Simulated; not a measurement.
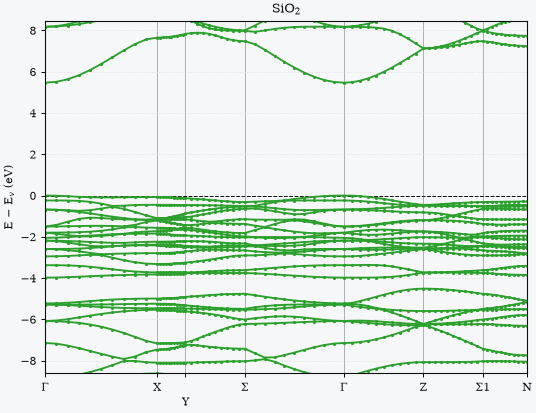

Band structure of SiO₂, space group I4_122, 12 atoms in the primitive cell (a = 5.676 Å, c = 11.320 Å (tetragonal axes)). Level of theory: r2SCAN, all-electron LAPW, no spin polarisation, no spin-orbit coupling, 7×7×7 k mesh, Fermi-Dirac smearing of 0.05 eV. Energies are counted from the top of the valence band. The path runs straight from each named point to the next.

An insulator. The gap along this path is 5.47 eV and direct: both edges lie at Γ. At X the top valence band lies only 0.08 eV lower. The top valence level at Γ is a single band, not degenerate (spin aside). The top valence band spans 0.5 eV and the lowest conduction band 2.4 eV. The direct gaps are 7.79 eV at Σ, 7.96 eV at Y and 7.58 eV at Z.

LDA, GGA and most meta-GGA functionals understate gaps. The cell is at −4 GPa in this functional. The usual form of SiO2 is α-quartz. In reduced coordinates of the cell that was run, X is (0, 0, 0.5), Y is (−0.126, 0.126, 0.5), Σ is (−0.313, 0.313, 0.313), Z is (0.5, 0.5, −0.5), Σ1 is (0.313, 0.687, −0.313) and N is (0, 0.5, 0).

Run time: the r2SCAN band structure behind this (12 atoms in its input) needed 5 min on 8 threads of AMD EPYC (Zen 3), with a peak memory of 2.7 GiB. The command was `dft run input.yaml --threads 8 --pin off --max-ram 24576MiB --backend cpu --events-out ev --progress --plain --runs-dir out`. The host was shared, so the time is rough. The program was a development build.
